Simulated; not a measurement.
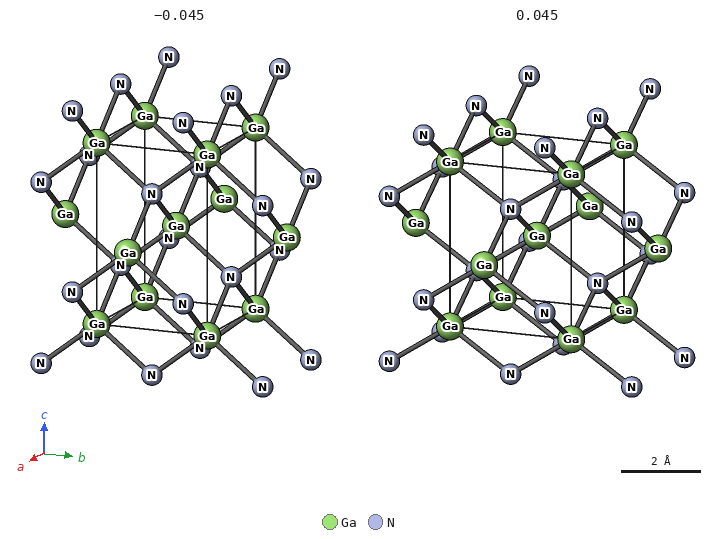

A crystal of GaN (set up in F-43m), under biaxial strain in the a–b plane (c relaxed, atoms fixed by symmetry), with energies (extrapolated to zero smearing) counted from the relaxed crystal, which is the row at zero; the cubic crystal is set up in a tetragonal cell with a = a(cubic)/√2 and c = a(cubic). The picture shows the first and the last member. A ball-and-stick model of the cell of the calculation, seen slightly off an axis.

Computed with an electronic-structure code: DFT PBE, scalar-relativistic, plane waves, PAW. Settings: plane-wave cutoff 420 eV; k-point mesh 8 × 8 × 6; occupations gaussian; smearing width 0.02 eV; no spin polarisation; force threshold 0.008 eV/Å.

```tsv
strain	energy (meV/atom)	a (Å)	c (Å)	band gap (eV)
−0.045	41.25	3.072	4.749	1.66
−0.03	?	?	?	?
−0.015	4.27	3.168	4.618	1.59
0.0	0.00	3.216	4.548	1.54
0.015	3.95	3.265	4.476	1.36
0.03	15.31	3.313	4.402	1.19
0.045	33.31	3.361	4.325	1.04
```

Question: One row is withheld. What does the calculation give there?

Answer: A parabola through three neighbouring rows (−0.045, −0.015, 0.0) gives, with Lagrange weights, (0.3333)(41.25) + (1.0000)(4.27) + (−0.3333)(0.00) = 18.02 meV/atom. The calculation gives 17.70 meV/atom (a = 3.120 Å, c = 4.685 Å). The estimate is 0.32 meV/atom too high. For the gap a parabola through the rows −0.045, −0.015, 0.0 gives 1.63 eV, and the calculation 1.63 eV (semilocal gaps, lower than measured ones as a rule). From the first member to the last: Ga–N 1.941 → 1.998 Å.

The whole series:

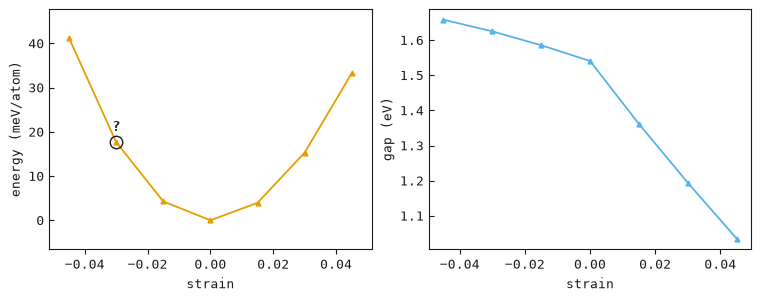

Wall-clock times with 4 atoms in the input, where recorded: PBE single point, 1.4 s; PBE cell relaxation (6 runs), 9.8 to 13 s each. They ran on one thread of AMD EPYC 9R45 (Zen 5). Launch command: `dft run input.yaml --threads 1 --pin off --max-ram 2560MiB --backend cpu --events-out ev --progress --plain --runs-dir out`. Each time covers all that its run computed. The hosts were shared with other jobs. The program was a development build.
